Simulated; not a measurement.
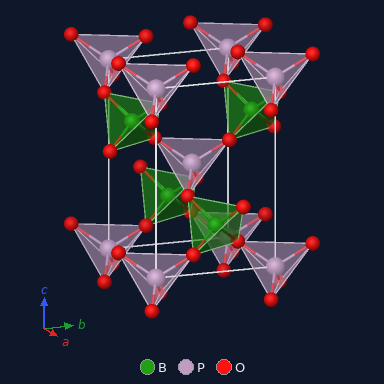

System: BPO₄, space group I-4 (No. 82). The picture shows the conventional cell.

The given structure:
```cif
data_structure
_symmetry_space_group_name_H-M 'P 1'
_symmetry_Int_Tables_number 1
_cell_length_a 4.5499
_cell_length_b 4.5499
_cell_length_c 4.5499
_cell_angle_alpha 122.449
_cell_angle_beta 122.449
_cell_angle_gamma 85.808
_cell_volume 63.95
loop_
_atom_site_label
_atom_site_type_symbol
_atom_site_fract_x
_atom_site_fract_y
_atom_site_fract_z
_atom_site_occupancy
B1 B 0.75000 0.25000 0.50000 1
P1 P 0.00000 0.00000 0.00000 1
O1 O 0.38624 0.26454 0.39683 1
O2 O 0.73546 0.13229 0.12170 1
O3 O 0.86771 0.98941 0.60317 1
O4 O 0.01059 0.61376 0.87830 1
```

Method: perturbation theory at the zone centre of a relaxed insulator, optical modes (intensities summed over a level), dielectric tensors and Born charges, a negative frequency is imaginary, spin-unpolarised plane waves. Level: PBEsol.

| setting | value |
| --- | --- |
| periodic directions | 3 |
| potentials | PAW |
| wave cutoff | 420 eV |
| k mesh | 6×6×6 |

What does the calculation give for the infrared spectrum of the zone-centre phonons?

The strongest infrared line is at 1050.3 cm⁻¹, followed by 917.3 (71 % of it), 1028.4 (56 % of it) and 591.7 (30 % of it).

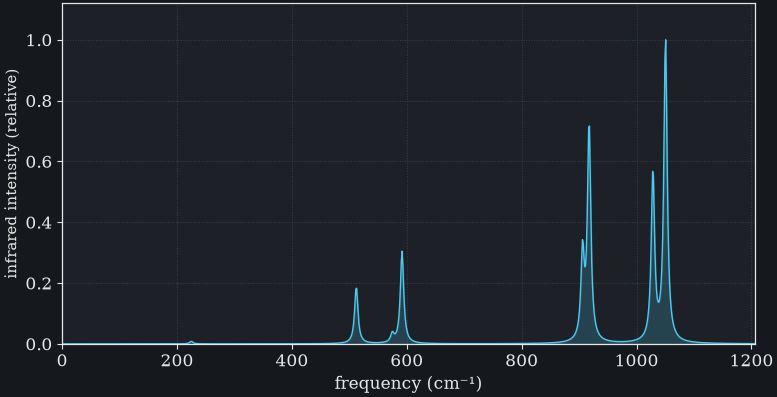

Lines are broadened by Lorentzians of 6.9 cm⁻¹ full width; the spectrum is scaled to its strongest line. These are zero-field (TO) frequencies; inactive modes don't show.

Time and hardware: the PBEsol phonon run behind this needed 89 s of wall time on 2 threads of AMD EPYC 7R13 (Zen 3). The command was `dft run input.yaml --threads 2 --pin off --max-ram 29491MiB --backend cpu --events-out ev --progress --plain --runs-dir out`. The host was shared, so the time is rough. The program was a development build.
